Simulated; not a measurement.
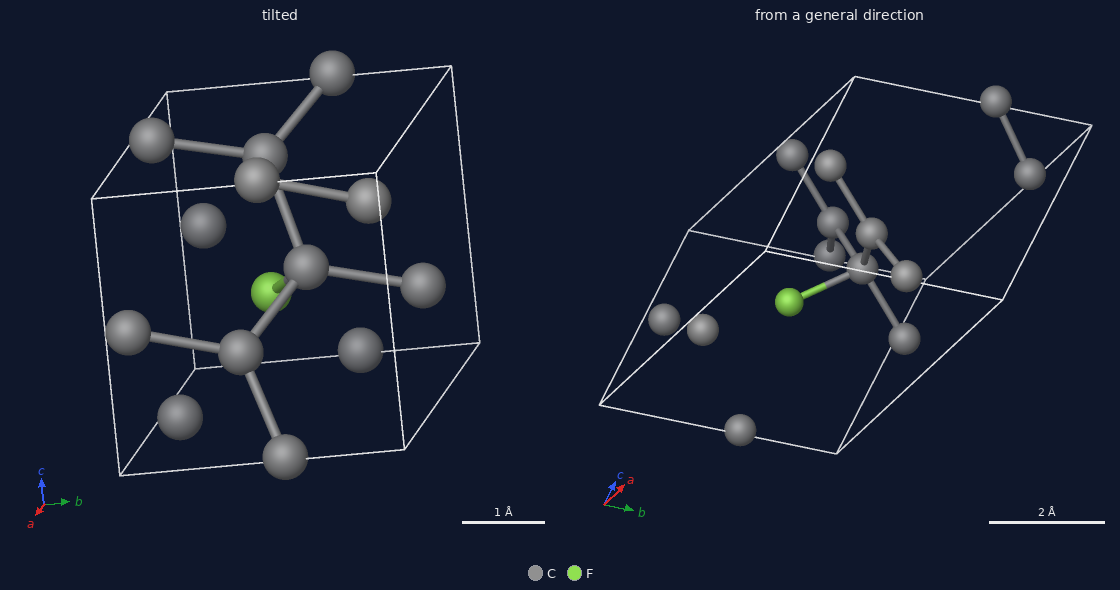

The figure gives a ball-and-stick picture of the atoms, viewed slightly off an axis and from a general direction. The lines enclose the supercell; boundary atoms appear with their images. The host is C, in a cell of 8 sites, and the cell is neutral.

### What defect is present?

An interstitial fluorine atom. It is bonded to one C at about 1.4 Å.

Computational set-up: DFT PBE+D3(BJ), scalar-relativistic, plane waves, PAW, a 420 eV plane-wave basis, Brillouin-zone sampling on a 4×4×4 mesh, Gaussian smearing of 0.01 eV, collinear spins.

### Does the cell have a net magnetic moment?

No net moment in this solution; with an odd number of electrons that comes from partly filled bands.

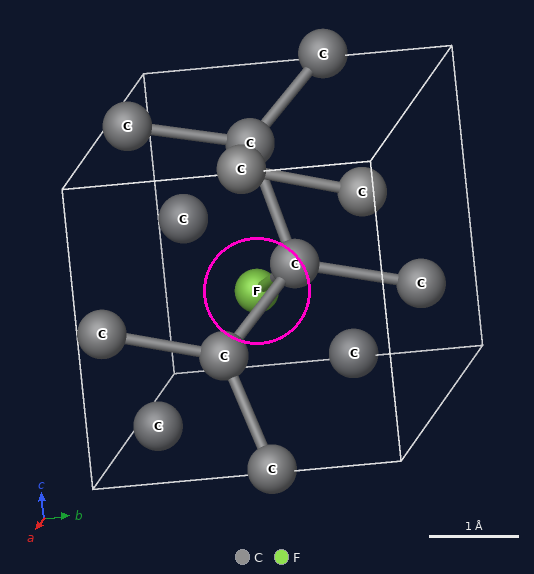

The same cell with a ring at the defect's site.

The atoms were relaxed in the host's cell with DFT PBE+D3(BJ), scalar-relativistic, plane waves, PAW.

The PBE+D3(BJ) relaxation behind this (9 atoms in its input) took 64 s of wall time on 4 threads of Arm Neoverse V2, with a peak memory of 0.4 GiB. The machine was shared, so the time is rough. The program was a development build.
